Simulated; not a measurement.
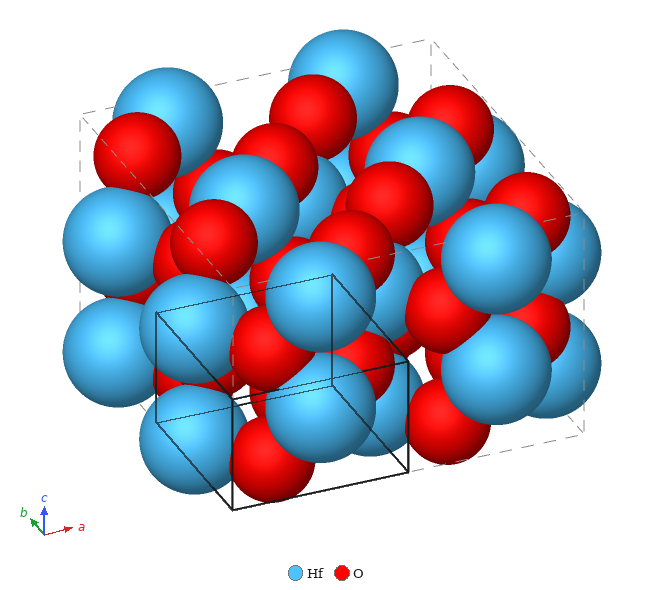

Crystal structure, space-filling style, seen from a general direction. The drawing covers 2×2×2 cells, and the solid lines enclose one conventional unit cell. Cell: a = 4.838 Å, b = 4.838 Å, c = 3.220 Å, α = 90.00°, β = 90.00°, γ = 90.00°.

What structure is drawn here?

- Its composition is HfO$_{2}$.
- Space group P-42_1m (No. 113), lattice primitive tetragonal.
- Atoms per cell: 6 (2 Hf, 4 O).
- Each Hf has six O in a distorted octahedral arrangement at about 2.0 to 2.2 Å. Around each O lie three Hf at about 2.0 to 2.2 Å. Some metal-metal contacts may not be counted.

Origin of the cell: a structure listed in the Materials Project. The cell was then strained or its atoms displaced on purpose. The program was used for an electronic-structure calculation on it.

At this level of theory the run's own cell isn't at rest (forces up to 1.7 eV/Å), so its distances can differ from those at equilibrium, the more so the softer the solid.

Cost: the r2SCAN single point behind this (6 atoms in its input) needed 7 s (wall time) on 2 threads of Intel Xeon 6975P-C (Granite Rapids), with a peak memory of 0.58 GiB. The host was shared with other jobs. The program was a development build.
